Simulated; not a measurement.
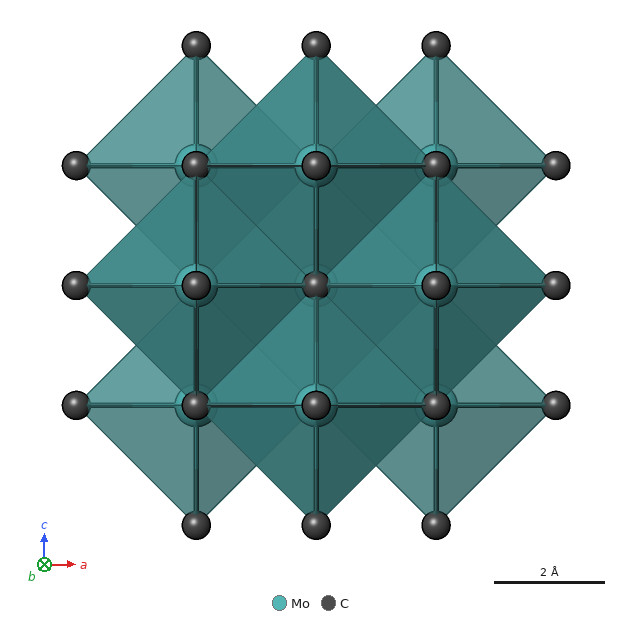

This polyhedral model is shown along the b axis. The frame is the conventional unit cell; atoms at its boundary are shown with their periodic copies. Some atoms of the next cells are drawn as well.

Size of the cell: a = 4.383 Å, b = 4.383 Å, c = 4.383 Å, α = 90.00°, β = 90.00°, γ = 90.00°.

Bond cut-offs: C–Mo up to 2.76 Å (cut-off distances).

The composition is MoC.

### What lattice type does the structure have?

Face-centred cubic.

### What does the coordination shell of Mo look like?

Each Mo has six C in an octahedral arrangement at about 2.2 Å. Some metal-metal contacts may not be counted.

### In how many dimensions do the bonds extend?

The bonds build a three-dimensional framework.

Origin of the cell: a structure listed in the Materials Project. Earlier steps of the study may have refined or changed the cell and positions. It was run through an electronic-structure code as a DFT input.

The PBE single point behind this (2 atoms in its input) took 0.65 s on one thread of Intel Xeon 6975P-C (Granite Rapids), with a peak memory of 0.3 GiB. The host was shared, so the time is rough. The program was a development build.
